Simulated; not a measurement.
A structure file:

```xyz
6
Lattice="3.2480 0.0000 0.0000 0.0000 4.8804 0.0000 -2.8588 0.0000 4.8648" Properties=species:S:1:pos:R:3 pbc="T T T"
Hf    0.0000    0.0000    0.0000
Hf   -1.4294    2.4402    2.4324
O    -1.2655    0.9428    3.9067
O     0.2253    3.3830    3.3905
O     0.1639    1.4973    1.4743
O     1.6547    3.9375    0.9581
```

**Say what kind of structure these coordinates give.**

The formula is HfO₂. It belongs to space group P2_1/c (No. 14) and has a primitive monoclinic lattice. With Z = 2, the cell contains 2 Hf, 4 O. Around each Hf lie six O in a distorted octahedral arrangement at 2.08 to 2.13 Å. Each O is bonded to three Hf at 2.08 to 2.13 Å. Some metal-metal contacts may not be counted. The bonds build a three-dimensional framework.

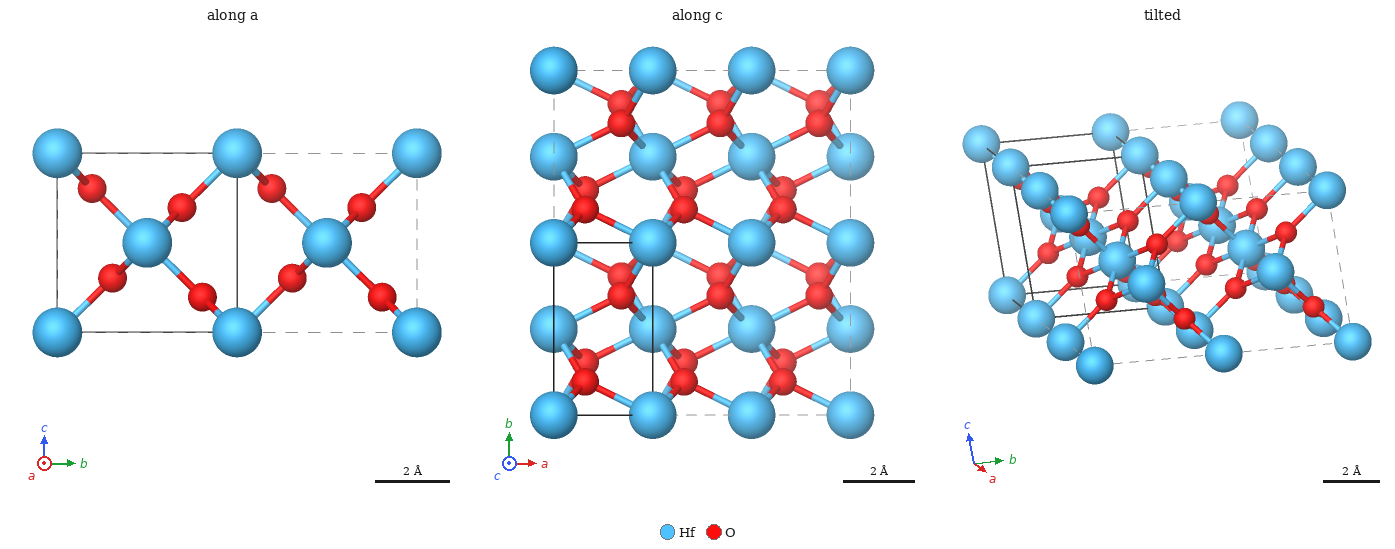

Structure drawing (ball-and-stick), viewed along the a axis, along the c axis and slightly off an axis. One conventional unit cell is drawn solid; the view covers 3×2×1 cells. Colours: hafnium blue, oxygen red.

It goes back to a structure listed in the Materials Project. Later steps of the study changed the cell or its atoms. The atoms were relaxed in a fixed cell with DFT PBE, scalar-relativistic, plane waves, PAW.

The PBE relaxation behind this (6 atoms in its input) needed 54 s on one thread of Arm Neoverse V2, with a peak memory of 0.53 GiB. Command: `dft run input.yaml --threads 1 --pin off --max-ram 2560MiB --backend cpu --events-out ev --progress --plain --runs-dir out`. The host was shared, so the time is rough. The program was a development build.
